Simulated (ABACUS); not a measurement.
**Run report: PbTe, geometry relaxation (part 2 of 2)**

The same run, continued: PbTe (Fm-3m, 2 atoms in the cell); Kohn-Sham DFT of a periodic cell, B86bPBE, GBRV ultrasoft 1.5 PBE, no spin polarisation (ABACUS 3.10.1); cutoff 544.23 eV, 6×6×6 k-mesh, fermi-dirac of 0.05 eV. The structure derives from an entry of the Crystallography Open Database.

Geometry of the input (Å; fractional positions):
```
0.0000  3.2310  3.2310
3.2310  0.0000  3.2310
3.2310  3.2310  0.0000
Pb 0.0000  0.0000  0.0000
Te 0.5000  0.5000  0.5000
```

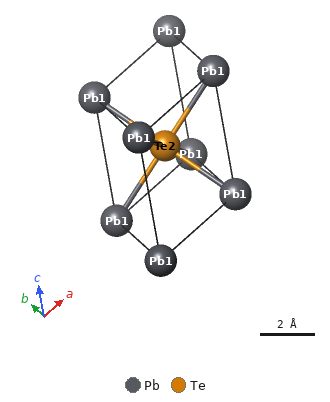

*The geometry at step 1 of the log (ball-and-stick view of the cell of the calculation, seen slightly off an axis; atoms are numbered from 1 in the order of the input).*

The program's output, continued:
```
----------------------------------------------------------
 E_KohnSham     -190.9380171235      -2597.8449977005
 E_Harris       -190.9316322553      -2597.7581271125
 E_Fermi        0.5760728151         7.8378727478
----------------------------------------------------------

 PW ALGORITHM --------------- ION=   1  ELEC=   5--------------------------------

 Density error is 2.38494149067e-07
                          Error Threshold = 9.26003577608e-09
----------------------------------------------------------
     Energy           Rydberg                 eV
----------------------------------------------------------
 E_KohnSham     -190.9380193759      -2597.8450283463
 E_Harris       -190.9367612367      -2597.8279104841
 E_Fermi        0.5762028346         7.8396417537
----------------------------------------------------------

 PW ALGORITHM --------------- ION=   1  ELEC=   6--------------------------------

 Density error is 1.5495525055e-08
                          Error Threshold = 1.19247074533e-09
----------------------------------------------------------
     Energy           Rydberg                 eV
----------------------------------------------------------
 E_KohnSham     -190.9380194602      -2597.8450294941
 E_Harris       -190.9376826049      -2597.8404463422
 E_Fermi        0.5762819217         7.8407177898
----------------------------------------------------------

 PW ALGORITHM --------------- ION=   1  ELEC=   7--------------------------------

 Density error is 2.06158607058e-09
                          Error Threshold = 7.74776252752e-11
----------------------------------------------------------
     Energy           Rydberg                 eV
----------------------------------------------------------
 E_KohnSham     -190.9380194670      -2597.8450295862
 E_KS(sigma->0) -190.9380185957      -2597.8450177319
 E_Harris       -190.9380136791      -2597.8449508375
 E_band         -4.9079505766        -66.7760933438
 E_one_elec     -45.9445287344       -625.1073827128
 E_Hartree      35.1740621105        478.5676665091
 E_xc           -78.0693410134       -1062.1878768878
 E_Ewald        -102.0982100871      -1389.1174127861
 E_entropy(-TS) -0.0000017426        -0.0000237086
 E_descf        0.0000000000         0.0000000000
 E_exx          0.0000000000         0.0000000000
 E_Fermi        0.5762832601         7.8407359990
----------------------------------------------------------

 charge density convergence is achieved
 final etot is -2597.8450296 eV
 EFERMI = 7.840735999 eV

 STATE ENERGY(eV) AND OCCUPATIONS    NSPIN == 1
[... levels at 4 further k points ...]

------------------------------------------------------------------------------------------
 TOTAL-FORCE (eV/Angstrom)
------------------------------------------------------------------------------------------
                       Pb1         0.0000000000         0.0000000000         0.0000000000
                       Te1         0.0000000000         0.0000000000         0.0000000000
------------------------------------------------------------------------------------------

----------------------------------------------------------------
 TOTAL-STRESS (KBAR)
----------------------------------------------------------------
        24.3889724317         0.0000000000         0.0000000000
        -0.0000000000        24.3889724317         0.0000000000
         0.0000000000         0.0000000000        24.3889724317
----------------------------------------------------------------
 TOTAL-PRESSURE: 24.388972 KBAR

 Largest gradient in force is 0.000000 eV/A.
 Threshold is 0.020000 eV/A.

 Largest gradient in stress is 24.388972 kbar.
 Threshold is 0.500000 kbar.

 Relaxation is not converged yet!
CARTESIAN COORDINATES ( UNIT =       8.634770972500 Bohr ).
    atom                   x                   y                   z     mag                  vx                  vy                  vz
tauc_Pb1            0.0000000000        0.0000000000        0.0000000000  0.0000        0.0000000000        0.0000000000        0.0000000000
tauc_Te1            0.7252597936        0.7252597936        0.7252597936  0.0000        0.0000000000        0.0000000000        0.0000000000

                          Volume (Bohr^3) = 491.205556
                             Volume (A^3) = 72.789067

 Lattice vectors: (Cartesian coordinate: in unit of a_0)
            +0.000000           +0.725260           +0.725260
            +0.725260           +0.000000           +0.725260
            +0.725260           +0.725260           -0.000000
 Reciprocal vectors: (Cartesian coordinate: in unit of 2 pi/a_0)
            -0.689408           +0.689408           +0.689408
            +0.689408           -0.689408           +0.689408
            +0.689408           +0.689408           -0.689408

 -------------------------------------------
 STEP OF RELAXATION : 2
 -------------------------------------------

[... set-up of the moved cell ...]

 PW ALGORITHM --------------- ION=   2  ELEC=   1--------------------------------
 Notice: Threshold on eigenvalues was too large.
 hsover_error=0.200000 > DRHO=0.000567
 Origin diag ethr = 0.010000
 New diag ethr = 0.000003

 Density error is 0.000664411562
                          Error Threshold = 0.000002833683
----------------------------------------------------------
     Energy           Rydberg                 eV
----------------------------------------------------------
 E_KohnSham     -190.9396606677      -2597.8673592667
 E_Harris       -191.0987819444      -2600.0323153032
 E_Fermi        0.5022562768         6.8335472211
----------------------------------------------------------

[... 7 further cycles ...]
 PW ALGORITHM --------------- ION=   2  ELEC=   9--------------------------------

 Density error is 0.000000003779
                          Error Threshold = 0.000000000165
----------------------------------------------------------
     Energy           Rydberg                 eV
----------------------------------------------------------
 E_KohnSham     -190.9398684961      -2597.8701869182
 E_KS(sigma->0) -190.9398682432      -2597.8701834767
 E_Harris       -190.9398993125      -2597.8706061960
 E_band         -6.1864122341        -84.1704565613
 E_one_elec     -49.8285018640       -677.9515481543
 E_Hartree      36.4290517872        495.6426770430
 E_xc           -77.9976922039       -1061.2130448237
 E_Ewald        -99.5427257095       -1354.3482641002
 E_entropy(-TS) -0.0000005059        -0.0000068830
 E_descf        0.0000000000         0.0000000000
 E_exx          0.0000000000         0.0000000000
 E_Fermi        0.5016563013         6.8253841350
----------------------------------------------------------

 charge density convergence is achieved
 final etot is -2597.87018691817 eV
 EFERMI = 6.82538413498 eV

 STATE ENERGY(eV) AND OCCUPATIONS    NSPIN == 1
[... levels at 4 further k points ...]

------------------------------------------------------------------------------------------
 TOTAL-FORCE (eV/Angstrom)
------------------------------------------------------------------------------------------
                       Pb1         0.0000000000         0.0000000000         0.0000000000
                       Te1         0.0000000000         0.0000000000         0.0000000000
------------------------------------------------------------------------------------------

----------------------------------------------------------------
 TOTAL-STRESS (KBAR)
----------------------------------------------------------------
        -7.0535448373        -0.0000000000         0.0000000000
        -0.0000000000        -7.0535448373        -0.0000000000
        -0.0000000000         0.0000000000        -7.0535448373
----------------------------------------------------------------
 TOTAL-PRESSURE: -7.053545 KBAR

 Largest gradient in force is 0.000000 eV/A.
 Threshold is 0.020000 eV/A.

 Largest gradient in stress is 7.053545 kbar.
 Threshold is 0.500000 kbar.

 Relaxation is not converged yet!
CARTESIAN COORDINATES ( UNIT =       8.634770972500 Bohr ).
    atom                   x                   y                   z     mag                  vx                  vy                  vz
tauc_Pb1            0.0000000000        0.0000000000        0.0000000000  0.0000        0.0000000000        0.0000000000        0.0000000000
tauc_Te1            0.7205283430        0.7205283430        0.7205283430  0.0000        0.0000000000        0.0000000000        0.0000000000

                          Volume (Bohr^3) = 481.654555
                             Volume (A^3) = 71.373756

 Lattice vectors: (Cartesian coordinate: in unit of a_0)
            +0.000000           +0.720528           +0.720528
            +0.720528           +0.000000           +0.720528
            +0.720528           +0.720528           -0.000000
 Reciprocal vectors: (Cartesian coordinate: in unit of 2 pi/a_0)
            -0.693935           +0.693935           +0.693935
            +0.693935           -0.693935           +0.693935
            +0.693935           +0.693935           -0.693935

 -------------------------------------------
 STEP OF RELAXATION : 3
 -------------------------------------------

[... set-up of the moved cell ...]

 PW ALGORITHM --------------- ION=   3  ELEC=   1--------------------------------
 Notice: Threshold on eigenvalues was too large.
 hsover_error=0.200000 > DRHO=0.000983
 Origin diag ethr = 0.010000
 New diag ethr = 0.000005

 Density error is 0.001040509328
                          Error Threshold = 0.000004917060
----------------------------------------------------------
     Energy           Rydberg                 eV
----------------------------------------------------------
 E_KohnSham     -190.9397963469      -2597.8692052770
 E_Harris       -190.7348682594      -2595.0810156068
 E_Fermi        0.5196845387         7.0706708892
----------------------------------------------------------

[... 5 further cycles ...]
 PW ALGORITHM --------------- ION=   3  ELEC=   7--------------------------------

 Density error is 0.000000002121
                          Error Threshold = 0.000000000053
----------------------------------------------------------
     Energy           Rydberg                 eV
----------------------------------------------------------
 E_KohnSham     -190.9401019750      -2597.8733635608
 E_KS(sigma->0) -190.9401016420      -2597.8733590305
 E_Harris       -190.9401485671      -2597.8739974797
 E_band         -5.8634710028        -79.7766156953
 E_one_elec     -48.8327297408       -664.4033733685
 E_Hartree      36.1045088510        491.2270438648
 E_xc           -78.0154934161       -1061.4552427401
 E_Ewald        -100.1963870032      -1363.2417822564
 E_entropy(-TS) -0.0000006659        -0.0000090607
 E_descf        0.0000000000         0.0000000000
 E_exx          0.0000000000         0.0000000000
 E_Fermi        0.5202692798         7.0786266997
----------------------------------------------------------

 charge density convergence is achieved
 final etot is -2597.87336356078 eV
 EFERMI = 7.07862669965 eV

 STATE ENERGY(eV) AND OCCUPATIONS    NSPIN == 1
 1/4 kpoint (Cartesian) = 0.00000 0.00000 0.00000 (1917 pws)
       1     -10.004351       0.009259
       2     -10.004351       0.009259
       3      -9.999415       0.009259
       4      -9.999415       0.009259
       5      -9.999415       0.009259
       6      -4.909332       0.009259
       7       0.902636       0.009259
       8       5.528436       0.009259
       9       5.528436       0.009259
      10       5.528436       0.009259
      11      10.729773       0.000000
      12      10.729773       0.000000
      13      10.729773       0.000000
      14      12.569423       0.000000

 2/4 kpoint (Cartesian) = 0.11566 0.11566 0.11566 (1940 pws)
       1     -10.006615       0.074074
       2     -10.006615       0.074074
       3      -9.998745       0.074074
       4      -9.996202       0.074074
       5      -9.996202       0.074074
       6      -4.692221       0.074074
       7       0.301659       0.074074
       8       5.593273       0.074074
       9       5.593273       0.074074
      10       5.824938       0.074074
      11       9.587361       0.000000
      12       9.825662       0.000000
      13       9.825662       0.000000
      14      12.507824       0.000000

 3/4 kpoint (Cartesian) = 0.23131 0.23131 0.23131 (1940 pws)
       1     -10.011968       0.074074
       2     -10.011968       0.074074
       3      -9.997517       0.074074
       4      -9.988931       0.074074
       5      -9.988931       0.074074
       6      -4.106258       0.074074
       7      -0.905072       0.074074
       8       5.789027       0.074074
       9       5.789027       0.074074
      10       6.316716       0.074074
      11       8.185983       0.000000
      12       8.583883       0.000000
      13       8.583883       0.000000
      14      13.409536       0.000000

 4/4 kpoint (Cartesian) = 0.34697 0.34697 0.34697 (1946 pws)
       1     -10.014707       0.037037
       2     -10.014707       0.037037
       3      -9.996958       0.037037
       4      -9.985225       0.037037
       5      -9.985225       0.037037
       6      -3.620816       0.037037
       7      -1.654949       0.037037
       8       5.948356       0.037037
       9       5.948356       0.037037
      10       6.659345       0.037029
      11       7.492042       0.000009
      12       8.028891       0.000000
      13       8.028891       0.000000
      14      14.793456       0.000000

------------------------------------------------------------------------------------------
 TOTAL-FORCE (eV/Angstrom)
------------------------------------------------------------------------------------------
                       Pb1         0.0000000000         0.0000000000         0.0000000000
                       Te1         0.0000000000         0.0000000000         0.0000000000
------------------------------------------------------------------------------------------

----------------------------------------------------------------
 TOTAL-STRESS (KBAR)
----------------------------------------------------------------
         0.0647979053        -0.0000000000         0.0000000000
         0.0000000000         0.0647979053         0.0000000000
         0.0000000000        -0.0000000000         0.0647979053
----------------------------------------------------------------
 TOTAL-PRESSURE: 0.064798 KBAR

 Largest gradient in force is 0.000000 eV/A.
 Threshold is 0.020000 eV/A.

 Largest gradient in stress is 0.064798 kbar.
 Threshold is 0.500000 kbar.

 Relaxation is converged!

 --------------------------------------------
 !FINAL_ETOT_IS -2597.8733635607841279 eV
 --------------------------------------------
```

Trajectory as extended XYZ (Å, eV, eV/Å), 3 frames, from step=0 to step=2:
```
2
Lattice="0.0000 3.2310 3.2310 3.2310 0.0000 3.2310 3.2310 3.2310 0.0000" Properties=species:S:1:pos:R:3:forces:R:3 step=0 energy=-2597.84503 pressure_GPa=2.44
Pb    0.0000    0.0000    0.0000    0.0000   0.0000   0.0000
Te    3.2310    3.2310    3.2310    0.0000   0.0000   0.0000
2
Lattice="0.0000 3.3139 3.3139 3.3139 0.0000 3.3139 3.3139 3.3139 -0.0000" Properties=species:S:1:pos:R:3:forces:R:3 step=1 energy=-2597.87019 pressure_GPa=-0.71
Pb    0.0000    0.0000    0.0000    0.0000   0.0000   0.0000
Te    3.3139    3.3139    3.3139    0.0000   0.0000   0.0000
2
Lattice="0.0000 3.2923 3.2923 3.2923 0.0000 3.2923 3.2923 3.2923 -0.0000" Properties=species:S:1:pos:R:3:forces:R:3 step=2 energy=-2597.87336 pressure_GPa=0.01
Pb    0.0000    0.0000    0.0000    0.0000   0.0000   0.0000
Te    3.2923    3.2923    3.2923    0.0000   0.0000   0.0000
```

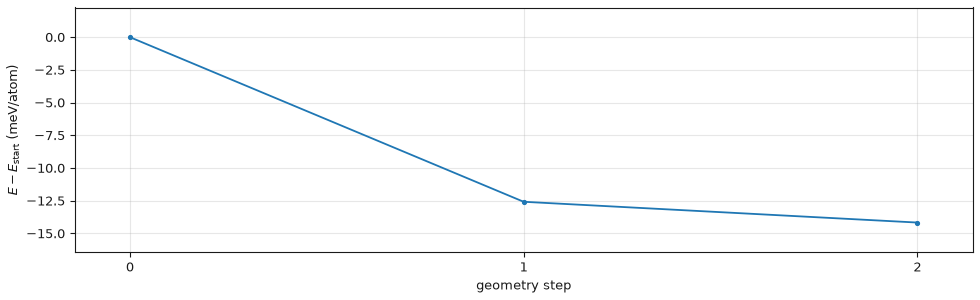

*Progress of the relaxation, step by step (steps are counted from 0).*

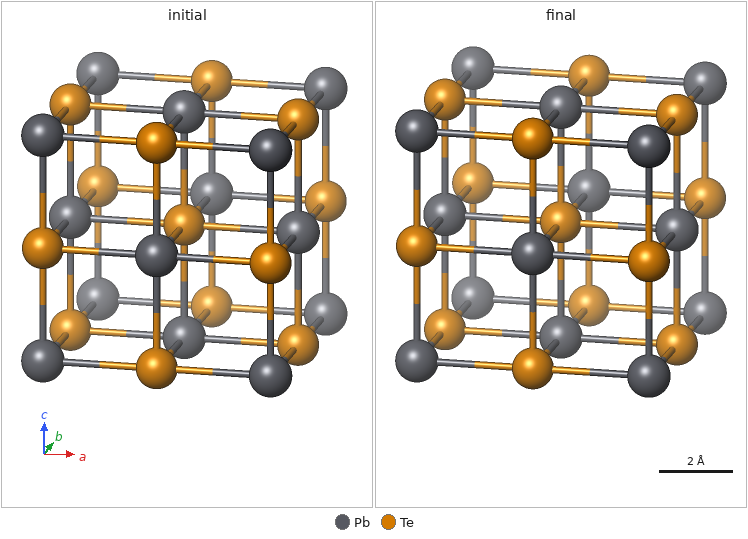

*Before (left) and after (right) the relaxation, at one scale (ball-and-stick view of the cell 4 times as large as that of the calculation, set on its symmetry axes, seen slightly off an axis).*

No atom moves by more than 0.005 Å relative to the cell. The drawn cell changes as follows: a = b = c 6.462 → 6.585 Å (+1.9 %); the volume changes by +5.8 %. Distances before and after: Pb1–Te2 3.231 → 3.292 Å. The space group stays Fm-3m (No. 225). The energy falls by 14.2 meV per atom in 2 geometry steps. All forces vanish by symmetry, so only the cell relaxes. Pressure: 2.44 GPa at the start and 0.01 GPa at the end. (Atoms are counted from 1 in the order of the input.)

Launch command: `OMP_NUM_THREADS=1 mpirun -np 4 abacus > log`.
